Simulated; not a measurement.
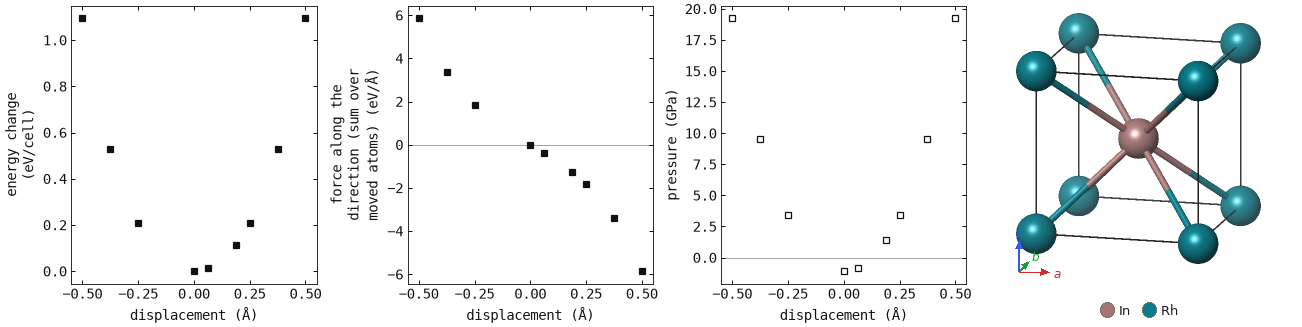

The picture above shows the energy change, force along the direction (sum over moved atoms) and pressure against displacement for InRh, space group Pm-3m (No. 221). The cell is drawn beside the plot.

Structure:
```xyz
2
Lattice="3.1960 0.0000 0.0000 0.0000 3.1960 0.0000 0.0000 0.0000 3.1960" Properties=species:S:1:pos:R:3 pbc="T T T"
In    1.5980    1.5980    1.5980
Rh    0.0000    0.0000    0.0000
```

Computed with an electronic-structure code: all atoms of one element of a crystal moved along a line, all else fixed, by plane-wave density functional theory with PAW datasets, free energies less that of the undisturbed cell, pressure positive in compression; scalar-relativistic. Level: PBEsol, no spin polarisation.

wave cutoff 420 eV; k mesh 16×16×16; occupations Gaussian; smearing width 0.15 eV; k shift (0, 0, 0) (mesh steps); start as given; moved element In; direction (−0.5774, −0.5774, −0.5774) (Cartesian unit vector).

The points at displacement −0.375, −0.125, 0.25 and 0.5 follow from computed ones by symmetry.

The points at displacement −0.1250 Å, 0.1250 Å, 0.3125 Å and 0.4375 Å are left out of the plot. What values does the calculation give there?

```
displacement (Å)  energy change (eV/cell)  force along the direction (sum over moved atoms) (eV/Å)  pressure (GPa)
         -0.1250                     0.05                                                      0.8             0.0
          0.1250                     0.05                                                     -0.8             0.0
          0.3125                     0.35                                                     -2.5             6.1
          0.4375                     0.77                                                     -4.5            13.9
```

Limits of the calculation: reference crystal is not relaxed.

Cost: 9 of the runs behind this (PBEsol single point; inputs of 2 atoms) took 5.3 to 33 s of wall time each (median 22 s), on one thread of Arm Neoverse V1. Launch command: `dft run input.yaml --threads 1 --pin off --max-ram 2560MiB --backend cpu --events-out ev --progress --plain --runs-dir out`. The hosts were shared with other jobs. The program was a development build.
